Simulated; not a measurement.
**Run report: Al, single-point calculation**

The run: single-point calculation of Al (C2/m, 2 atoms in the cell). Method and program: DFT, PBE, plane waves, PAW, no spin polarisation.

The structure derives from a Materials Project entry. Some settings of this run were made unusual or wrong on purpose. Figures and captions count atoms from 1; the log counts them from 0 in places.

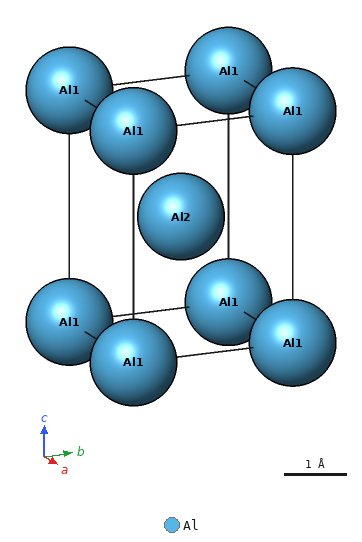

*The structure (spheres-only view of the reduced cell, seen slightly off an axis; atoms are numbered from 1 in the order of the input).*

Outcome:

```json
{"quantity": "outcome", "value": "converged"}
{"quantity": "space group (tolerance 0.01 Å)", "value": "C2/m (12)"}
{"quantity": "electrons treated", "value": "6"}
{"quantity": "free energy", "value": "−1074.9697 eV"}
{"quantity": "Fermi energy", "value": "8.318 eV"}
{"quantity": "gap on the k-point mesh", "value": "none (metallic)"}
{"quantity": "pressure", "value": "3.67 GPa"}
{"quantity": "largest force (length of the vector)", "value": "under 0.001 eV/Å"}
{"quantity": "hardware", "value": "4 threads of Intel Xeon (Granite Rapids), 192 GiB of memory available, shared host"}
{"quantity": "wall time", "value": "2.9 s (CPU time 10 s)"}
{"quantity": "peak memory", "value": "0.48 GiB"}
```

Remarks:

The input was spoiled on purpose: mixing far too weak (`scf.mixing`). It hardly changed the energy here: the run converged to that of the sound run within 1 meV per atom.

Input:
```yaml
crystal:
  lattice:
    - [3.8679257556, 0.0, 0.0106390737]
    - [0.0, 3.8679403874, 0.0]
    - [-1.9281036472, 0.0, 2.1247565054]
  atoms:
    - { symbol: Al, position: [0.0, 0.0, 0.0] }
    - { symbol: Al, position: [0.5, 0.5, 0.0] }
basis:
  ecutwfc: 420
kpoints:
  mp_grid: { grid: [9, 9, 16] }
hamiltonian:
  xc: pbe
scf:
  occupations: { method: gaussian, width: 0.1 }
  mixing: { algorithm: anderson, beta: 0.005, ndim: 1 }
  max_iter: 60
output:
  forces: true
  eigenvalues: true
  stress: true
```

Run as:
```bash
dft run input.yaml --threads 4 --pin off --max-ram 8192MiB --backend cpu --events-out ev --progress --plain --runs-dir out
```

Output:
```
Engine: dft, x86_64-unknown-linux-gnu
Pseudopotentials: kind: paw
Pseudopotential: Al, paw, valence charge 3, recommended cutoff 420 eV (normal), Al.paw
Functional definition: PBE
  parameter kappa = 0.804
  parameter beta = 0.06672455060314922
  exchange = pbe_x(kappa = kappa, mu = beta*pi^2/3)
  correlation = pbe_c(beta = beta)
Crystal: 2 atoms, lattice volume = 31.868 Å³
Basis set: ecut = 420 eV, 621 PW (Γ), exchange–correlation on 54×54×40 points (8 copies of the dense FFT grid, shifted against one another)
Bands: 7, of which v1, the nominal top of the filled ones, is band 3 counted from 1 (2 counted from 0)
Symmetry: 8 space group operations
Space group: C2/m (ITA 12), of the structure as read, at distance tolerance 3.2e-5 Å
k-points: 365 of 1296
Non-local potential: Al, projectors of the file, l = 0: 2, l = 1: 2, l = 2: 1
PAW form: soft (Blöchl's): semilocal exchange-correlation on the pseudo side does not see the compensation charge
PAW one-centre angular grid: Al, 110 points (default); XC on 64 Gauss nodes
Initial density: superposition of atomic densities (neutral atoms: chi_scale 0, normalization atom), corrected by the library's trained network
Initial wavefunctions: pseudopotential atomic-orbital guess
Functional: x = pbe(κ = 0.804, μ = 0.2195149727645171), c = pbe(β = 0.06672455060314922)
SCF iter   1: F=—  HF=-1074.969605 eV  |F-HF|=—  |Δ(HF+E_count)|=         —  Δρ=5.10e-4  dr2=2.91e-5  ethr=1.77e-3  ⟨swp⟩=5.0  Hψ=20089  notcnv=0
preconditioner: auto → Kerker (q_TF=auto, 2.065 Å⁻¹)  [metal: Δε(μ)=0.004 eV  Ē_g=9.157 eV  σ=0.100 eV  W_gap=0.02  n_scr=2 (ndim 1)  ℏωp=16.1 eV  f_vac=0.000  D(μ)=0.51/eV (n_scr^D=2)]
SCF iter   2: F=—  HF=-1074.969647 eV  |F-HF|=—  |Δ(HF+E_count)|=   4.16e-5  Δρ=5.06e-4  dr2=2.82e-5  ethr=4.86e-7  ⟨swp⟩=1.9  Hψ=5965  notcnv=0
SCF iter   3: F=—  HF=-1074.969648 eV  |F-HF|=—  |Δ(HF+E_count)|=   6.97e-7  Δρ=5.04e-4  dr2=2.80e-5  ethr=4.70e-7  ⟨swp⟩=1.0  Hψ=2479  notcnv=0
SCF iter   4: F=—  HF=-1074.969648 eV  |F-HF|=—  |Δ(HF+E_count)|=   6.80e-7  Δρ=5.02e-4  dr2=2.77e-5  ethr=4.66e-7  ⟨swp⟩=1.0  Hψ=2479  notcnv=0
SCF iter   5: F=—  HF=-1074.969649 eV  |F-HF|=—  |Δ(HF+E_count)|=   6.73e-7  Δρ=5.00e-4  dr2=2.75e-5  ethr=4.62e-7  ⟨swp⟩=1.0  Hψ=2479  notcnv=0
SCF iter   6: F=—  HF=-1074.969650 eV  |F-HF|=—  |Δ(HF+E_count)|=   6.67e-7  Δρ=4.97e-4  dr2=2.73e-5  ethr=4.59e-7  ⟨swp⟩=1.0  Hψ=2479  notcnv=0
SCF iter   7: F=—  HF=-1074.969650 eV  |F-HF|=—  |Δ(HF+E_count)|=   6.60e-7  Δρ=4.95e-4  dr2=2.71e-5  ethr=4.55e-7  ⟨swp⟩=1.0  Hψ=2479  notcnv=0
SCF iter   8: F=—  HF=-1074.969651 eV  |F-HF|=—  |Δ(HF+E_count)|=   6.54e-7  Δρ=4.93e-4  dr2=2.69e-5  ethr=4.51e-7  ⟨swp⟩=1.0  Hψ=2479  notcnv=0
SCF iter   9: F=—  HF=-1074.969652 eV  |F-HF|=—  |Δ(HF+E_count)|=   6.48e-7  Δρ=4.91e-4  dr2=2.67e-5  ethr=4.48e-7  ⟨swp⟩=1.0  Hψ=2479  notcnv=0
SCF iter  10: F=—  HF=-1074.969652 eV  |F-HF|=—  |Δ(HF+E_count)|=   6.42e-7  Δρ=4.89e-4  dr2=2.64e-5  ethr=4.44e-7  ⟨swp⟩=1.0  Hψ=2479  notcnv=0
SCF iter  11: F=—  HF=-1074.969653 eV  |F-HF|=—  |Δ(HF+E_count)|=   6.35e-7  Δρ=4.87e-4  dr2=2.62e-5  ethr=4.41e-7  ⟨swp⟩=1.0  Hψ=2479  notcnv=0
SCF iter  12: F=—  HF=-1074.969654 eV  |F-HF|=—  |Δ(HF+E_count)|=   6.29e-7  Δρ=4.85e-4  dr2=2.60e-5  ethr=4.37e-7  ⟨swp⟩=1.0  Hψ=2479  notcnv=0
SCF iter  13: F=—  HF=-1074.969654 eV  |F-HF|=—  |Δ(HF+E_count)|=   6.23e-7  Δρ=4.83e-4  dr2=2.58e-5  ethr=4.34e-7  ⟨swp⟩=1.0  Hψ=2479  notcnv=0
SCF iter  14: F=—  HF=-1074.969655 eV  |F-HF|=—  |Δ(HF+E_count)|=   6.17e-7  Δρ=4.81e-4  dr2=2.56e-5  ethr=4.30e-7  ⟨swp⟩=1.0  Hψ=2479  notcnv=0
SCF iter  15: F=—  HF=-1074.969655 eV  |F-HF|=—  |Δ(HF+E_count)|=   6.11e-7  Δρ=4.78e-4  dr2=2.54e-5  ethr=4.27e-7  ⟨swp⟩=1.0  Hψ=2479  notcnv=0
SCF iter  16: F=—  HF=-1074.969656 eV  |F-HF|=—  |Δ(HF+E_count)|=   6.06e-7  Δρ=4.76e-4  dr2=2.52e-5  ethr=4.23e-7  ⟨swp⟩=1.0  Hψ=2479  notcnv=0
SCF iter  17: F=—  HF=-1074.969657 eV  |F-HF|=—  |Δ(HF+E_count)|=   6.00e-7  Δρ=4.74e-4  dr2=2.50e-5  ethr=4.20e-7  ⟨swp⟩=1.0  Hψ=2479  notcnv=0
SCF iter  18: F=—  HF=-1074.969657 eV  |F-HF|=—  |Δ(HF+E_count)|=   5.94e-7  Δρ=4.72e-4  dr2=2.48e-5  ethr=4.16e-7  ⟨swp⟩=1.0  Hψ=2479  notcnv=0
SCF iter  19: F=—  HF=-1074.969658 eV  |F-HF|=—  |Δ(HF+E_count)|=   5.88e-7  Δρ=4.70e-4  dr2=2.46e-5  ethr=4.13e-7  ⟨swp⟩=1.0  Hψ=2479  notcnv=0
SCF iter  20: F=—  HF=-1074.969658 eV  |F-HF|=—  |Δ(HF+E_count)|=   5.83e-7  Δρ=4.68e-4  dr2=2.44e-5  ethr=4.10e-7  ⟨swp⟩=1.0  Hψ=2479  notcnv=0
SCF iter  21: F=—  HF=-1074.969659 eV  |F-HF|=—  |Δ(HF+E_count)|=   5.77e-7  Δρ=4.66e-4  dr2=2.42e-5  ethr=4.06e-7  ⟨swp⟩=1.0  Hψ=2479  notcnv=0
SCF iter  22: F=—  HF=-1074.969660 eV  |F-HF|=—  |Δ(HF+E_count)|=   5.72e-7  Δρ=4.64e-4  dr2=2.40e-5  ethr=4.03e-7  ⟨swp⟩=1.0  Hψ=2479  notcnv=0
SCF iter  23: F=—  HF=-1074.969660 eV  |F-HF|=—  |Δ(HF+E_count)|=   5.66e-7  Δρ=4.62e-4  dr2=2.38e-5  ethr=4.00e-7  ⟨swp⟩=1.0  Hψ=2479  notcnv=0
SCF iter  24: F=—  HF=-1074.969661 eV  |F-HF|=—  |Δ(HF+E_count)|=   5.61e-7  Δρ=4.60e-4  dr2=2.36e-5  ethr=3.97e-7  ⟨swp⟩=1.0  Hψ=2479  notcnv=0
SCF iter  25: F=—  HF=-1074.969661 eV  |F-HF|=—  |Δ(HF+E_count)|=   5.55e-7  Δρ=4.58e-4  dr2=2.34e-5  ethr=3.94e-7  ⟨swp⟩=1.0  Hψ=2479  notcnv=0
SCF iter  26: F=—  HF=-1074.969662 eV  |F-HF|=—  |Δ(HF+E_count)|=   5.50e-7  Δρ=4.56e-4  dr2=2.32e-5  ethr=3.90e-7  ⟨swp⟩=1.0  Hψ=2479  notcnv=0
SCF iter  27: F=—  HF=-1074.969662 eV  |F-HF|=—  |Δ(HF+E_count)|=   5.45e-7  Δρ=4.54e-4  dr2=2.31e-5  ethr=3.87e-7  ⟨swp⟩=1.0  Hψ=2479  notcnv=0
SCF iter  28: F=—  HF=-1074.969663 eV  |F-HF|=—  |Δ(HF+E_count)|=   5.39e-7  Δρ=4.52e-4  dr2=2.29e-5  ethr=3.84e-7  ⟨swp⟩=1.0  Hψ=2479  notcnv=0
SCF iter  29: F=—  HF=-1074.969663 eV  |F-HF|=—  |Δ(HF+E_count)|=   5.34e-7  Δρ=4.50e-4  dr2=2.27e-5  ethr=3.81e-7  ⟨swp⟩=1.0  Hψ=2479  notcnv=0
SCF iter  30: F=—  HF=-1074.969664 eV  |F-HF|=—  |Δ(HF+E_count)|=   5.29e-7  Δρ=4.48e-4  dr2=2.25e-5  ethr=3.78e-7  ⟨swp⟩=1.0  Hψ=2479  notcnv=0
SCF iter  31: F=—  HF=-1074.969665 eV  |F-HF|=—  |Δ(HF+E_count)|=   5.24e-7  Δρ=4.47e-4  dr2=2.23e-5  ethr=3.75e-7  ⟨swp⟩=1.4  Hψ=7092  notcnv=0
Mixer restart at iter 31: flushing history
iteration 31: the SCF's residuals had fallen too slowly under its mixing. It goes on by minimising its free energy, and can end on another state than longer mixing would; under `scf.algorithm: density_mixing` no SCF does so, but by `scf.convergence.dm_fallback`
SCF iter  32: F=—  HF=-1074.969719 eV  |F-HF|=—  |Δ(HF+E_count)|=   5.43e-5  Δρ=2.11e-5  dr2=1.28e-7  ethr=3.72e-7  ⟨swp⟩=1.3  Hψ=20813  notcnv=0
SCF iter  33: F=-1074.969719 eV  HF=-1074.969719 eV  |F-HF|=1.33e-10  |Δ(HF+E_count)|=   2.81e-8  Δρ=9.01e-7  dr2=2.07e-10  ethr=1.67e-9  ⟨swp⟩=1.9  Hψ=7760  notcnv=0
SCF iter  34: F=-1074.969719 eV  HF=-1074.969719 eV  |F-HF|=1.33e-10  |Δ(HF+E_count)|=  6.82e-13  Δρ=9.02e-7  dr2=2.07e-10  ethr=3.44e-12  ⟨swp⟩=1.0  Hψ=8355  notcnv=0
SCF 1 converged in 34 iterations: F = -1074.969719 eV  dr2 = 2.07e-10
  greatest PAW one-centre occupation: 0.451 electrons in one spin orbital (limit 2), on the Al atom at site 1 (counted from 0), in its partial waves of l = 0
```

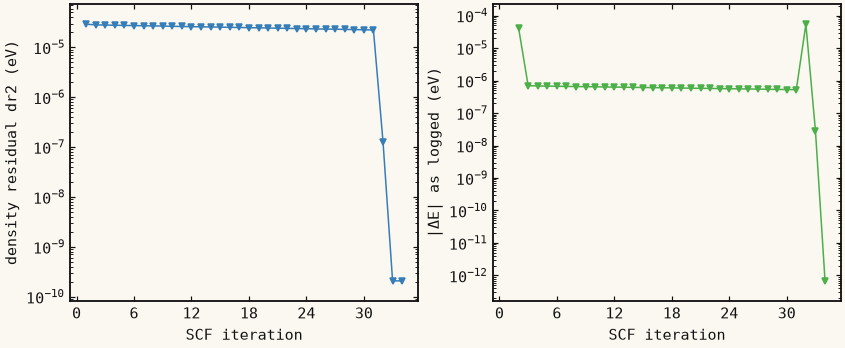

*Convergence of the self-consistent field: density residual dr2 and size of the energy change against the SCF iteration.*

The residual lingers near 2.5 × 10⁻⁵ from about step 1 to 31 before it falls again.

```
SCF converged after 34 iterations
Free energy (F): -1074.969719 eV
Harris-Foulkes:  -1074.969719 eV  (|F-HF|=1.33e-10)
Internal energy: -1074.967192 eV  (E = F + TS)
E sigma→0 (E₀):  -1074.968455 eV
Entropy (-TS):   -0.002527 eV (-1.263 meV/atom)
Fermi energy:    8.317525 eV
--- Per-component energies (eV) ---
  E_band       = 22.749772
  E_kinetic    = 46.602005
  E_local      = 20.790569  (includes V_loc(G=0)·N_el)
  E_nonlocal   = 20.903064
  E_hartree    = 0.215075
  E_xc         = -79.935833
  E_vxc        = -58.522867  (∫ρ·V_xc dr)
  E_paw        = -934.826628  (= ΣΔE_a)
  E_vpaw       = -7.453130  (= ΣTr[D̂ρ^β])
  E_aug_tail   = -0.000004  (compensation charges beyond the density's cutoff)
  E_ewald      = -148.715439
  E_smearing   = -0.002527  (= −TS)
  E_closure    = 0.000000  (closes the sum)
  Σ components = -1074.969719   (vs F -1074.969719, Δ=0.00e0)
--- Forces (eV/Å), atoms counted from 1 ---
  atom   1  Al     0.00000000     0.00000000     0.00000000
  atom   2  Al     0.00000000     0.00000000     0.00000000
  max |Σ_I F_I| component: 9.86e-32 eV/Å
--- Stress (GPa, compression-positive) ---
        5.347973       0.000000       0.007041
        0.000000       5.637735       0.000000
        0.007041       0.000000       0.016468
  P = ⅓ Tr σ = 3.6674 GPa (36.674 kbar)
--- Band table (eV; the first three rows and the last of 365) ---
  k-point 0: bands = ["-3.0574", "5.8088", "7.3754", "13.1977", "13.2806", "13.9286", "17.1212"]
  k-point 1: bands = ["-2.9300", "5.9241", "7.4951", "11.4930", "13.1611", "15.2289", "18.0656"]
  k-point 2: bands = ["-2.5486", "6.2706", "7.8467", "9.9801", "11.8769", "17.4423", "18.5354"]
  k-point 364: bands = ["1.5861", "2.6408", "5.4452", "6.4761", "15.2045", "16.1455", "18.8739"]
```
